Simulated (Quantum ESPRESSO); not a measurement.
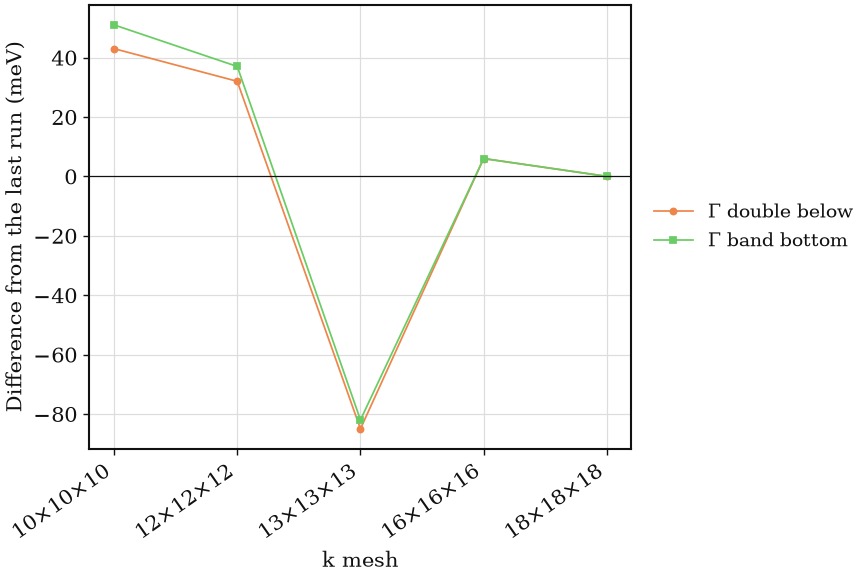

Levels of fcc Cu, space group Fm-3m, 1 atom in the primitive cell (cubic a = 3.615 Å), a metal, as the k mesh is raised at fixed smearing. Each is counted from the Fermi level of its run and named by k point, degeneracy (spin aside) and its side in the last run; the band bottom is the lowest valence level above the core-like shells. Method: LDA, PseudoDojo 0.4.1 SR LDA standard, no spin polarisation, no spin-orbit coupling, 1143 eV cutoff, Fermi-Dirac smearing of 0.14 eV (Quantum ESPRESSO 7.5).

How do these levels converge with the mesh?

Answer. They move together: their mean lies up to 83 meV from that of the last run, and each level follows the mean within 4 meV. So it is mostly the Fermi level that moves: it is fixed by counting states on the mesh. The last step, from 16×16×16 to 18×18×18, still moves them by up to 6 meV.

```
  k mesh  Γ double below (eV)  Γ band bottom (eV)
10×10×10               −2.114              −9.409
12×12×12               −2.125              −9.423
13×13×13               −2.242              −9.542
16×16×16               −2.151              −9.454
18×18×18               −2.157              −9.460
```

Timing: 5 timed runs behind this (LDA single point) needed 13 to 43 s of wall time each (median 18 s), on one thread of Arm Neoverse V1. Launch command: `OMP_NUM_THREADS=1 pw.x -in pw.in > pw.out`. The hosts were shared with other jobs, which can slow a run.
